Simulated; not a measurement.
A series of calculations on CsH

### Relaxation

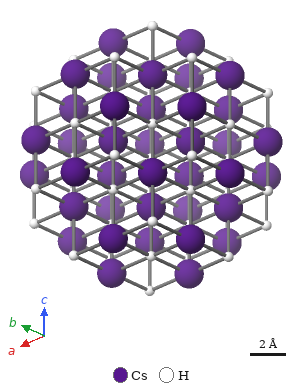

Starting structure of solid CsH (set up in Fm-3m). The picture is a ball-and-stick view of the conventional cell (4 times the calculation's cell), seen from a free direction. Lengths and directions refer to the drawn axes.

Theory: DFT PBE, scalar-relativistic, plane waves, PAW.

The input:
```yaml
crystal:
  lattice:
    - [0.0, 3.188, 3.188]
    - [3.188, 0.0, 3.188]
    - [3.188, 3.188, 0.0]
  atoms:
    - { symbol: Cs, position: [0.0, 0.0, 0.0] }
    - { symbol: H, position: [0.5, 0.5, 0.5] }
basis:
  ecutwfc: 420
kpoints:
  mp_grid: { grid: [8, 8, 8] }
hamiltonian:
  xc: pbe
scf:
  occupations: { method: gaussian, width: 0.02 }
output:
  forces: true
  stress: true
  eigenvalues: true
relax:
  adjacent_minimum: "off"
  f_tol: 0.005
  max_steps: 80
  cell: { stress_tol: 0.05 }
```

Q: Predict the outcome.

A: No atom moves by more than 0.005 Å relative to the cell. The volume changes by +2.7 %, with a = b = c 6.376 → 6.433 Å (+0.9 %). Near-neighbour distances that change, for instance: Cs1–H2 3.188 → 3.217 Å. The space group stays Fm-3m (No. 225). Over 2 accepted moves (3 points after the start) the energy falls by 0.7 meV per atom. All forces vanish by symmetry, so only the cell relaxes. Pressure: 0.26 GPa at the start and 0.01 GPa at the end. The SCF was repeated once at an unchanged geometry on a basis and grid sized afresh for the cell, which shifted the energy by 0.1 meV per atom at most.

History of the run:

```
step  E − E(0), meV/atom  pressure, GPa  volume, Å³/atom                      note
   0                0.00           0.26           32.401                          
   1               -0.46           0.13           32.824                          
   2               -0.58           0.00           33.278                          
   3               -0.73           0.01           33.278  same geometry, new basis
```

The end point in the same view:

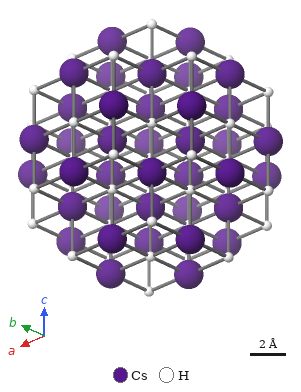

### Relaxation

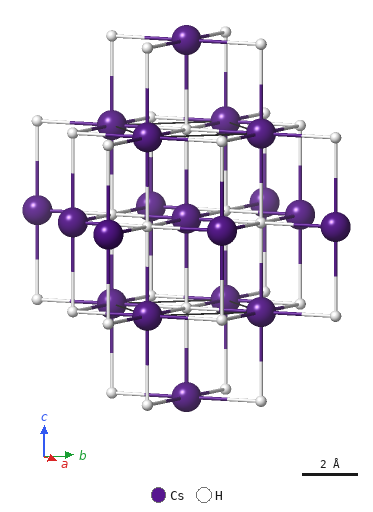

Starting structure of a crystal of CsH (set up in I4/mmm). Style: ball-and-stick. Shown: the cell of the calculation, slightly off an axis.

Case: biaxial strain in the a-b plane of -4.0 %; c and atoms relaxed.

All numbers below come from DFT PBE, scalar-relativistic, plane waves, PAW.

Input
```yaml
crystal:
  lattice:
    - [3.0878445005, 3.0878445005, 0.0]
    - [-3.0878445005, 3.0878445005, 0.0]
    - [0.0, 0.0, 6.5874016011]
  atoms:
    - { symbol: Cs, position: [0.0, 0.0, 0.0] }
    - { symbol: Cs, position: [0.5, 0.5, 0.5] }
    - { symbol: H, position: [0.5, 0.5, 0.0] }
    - { symbol: H, position: [0.0, 0.0, 0.5] }
basis:
  ecutwfc: 420
kpoints:
  mp_grid: { grid: [6, 6, 4] }
hamiltonian:
  xc: pbe
scf:
  occupations: { method: gaussian, width: 0.02 }
output:
  forces: true
  stress: true
  eigenvalues: true
relax:
  adjacent_minimum: "off"
  f_tol: 0.008
  max_steps: 40
  cell: { stress_tol: 0.05, fix: [a, b, gamma] }
```

Predict the outcome.

Answer. No atom moves by more than 0.005 Å relative to the cell. Cell: a = b unchanged at 4.367 Å, c 6.587 → 6.514 Å (−1.1 %). Volume −1.1 %. Among the contacts that change: Cs1–H4 3.294 → 3.257 Å. The space group stays I4/mmm (No. 139). After 2 accepted moves (3 points after the start) the energy has fallen by 0.2 meV per atom. All forces vanish by symmetry, so only the cell relaxes. The pressure goes from 0.70 to 0.80 GPa. The SCF was repeated once at an unchanged geometry on a basis and grid sized afresh for the cell, which shifted the energy by 0.1 meV per atom at most. The run took roughly 14 core-seconds on a shared host.

History of the run:

```tsv
step	E − E(0), meV/atom	pressure, GPa	volume, Å³/atom	note
0	0.00	0.70	31.405	
1	-0.15	0.73	31.282	
2	-0.28	0.80	31.053	
3	-0.22	0.80	31.053	same geometry, new basis
```

The end point in the same view:

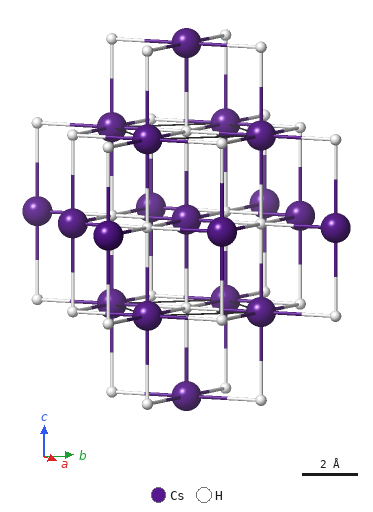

### A change

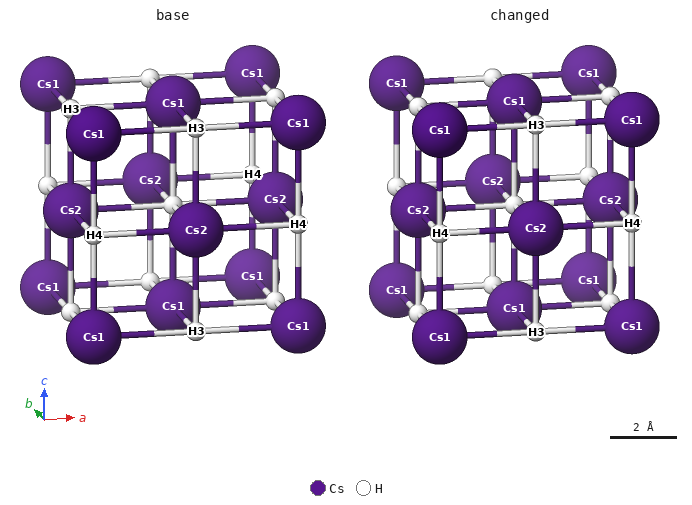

Left: crystalline CsH (set up in Fm-3m). Right: the same structure after one change, at the same scale. The picture is a ball-and-stick view of the conventional cell (2 times the calculation's cell), seen slightly off an axis. Lengths and directions refer to the drawn axes.

Theory: DFT PBE, scalar-relativistic, plane waves, PAW. (plane-wave cutoff 420 eV; k-point mesh 6 × 6 × 4; occupations gaussian; smearing width 0.02 eV; no spin polarisation)

### What distinguishes the right structure from the left one?

Biaxial strain in the a–b plane, −6.0 %, is applied. The c axis and the atoms are relaxed.

### And its effect?

The drawn cell changes as follows: a = b 6.433 → 6.047 Å (−6.0 %), c 6.433 → 6.549 Å (+1.8 %); the volume changes by −10.0 %. No atom moves by more than 0.005 Å relative to the cell. Among the bonded contacts that change: Cs–H 3.217 → 3.024 to 3.274 Å. The space group (tolerance 0.01 Å) goes from Fm-3m (No. 225) to I4/mmm (No. 139). The energy rises by 21.8 meV per atom. The pressure goes from 0.0 to 1.4 GPa. The principal stresses (compression positive) are 0.0 GPa along c and 2.0 GPa across it.
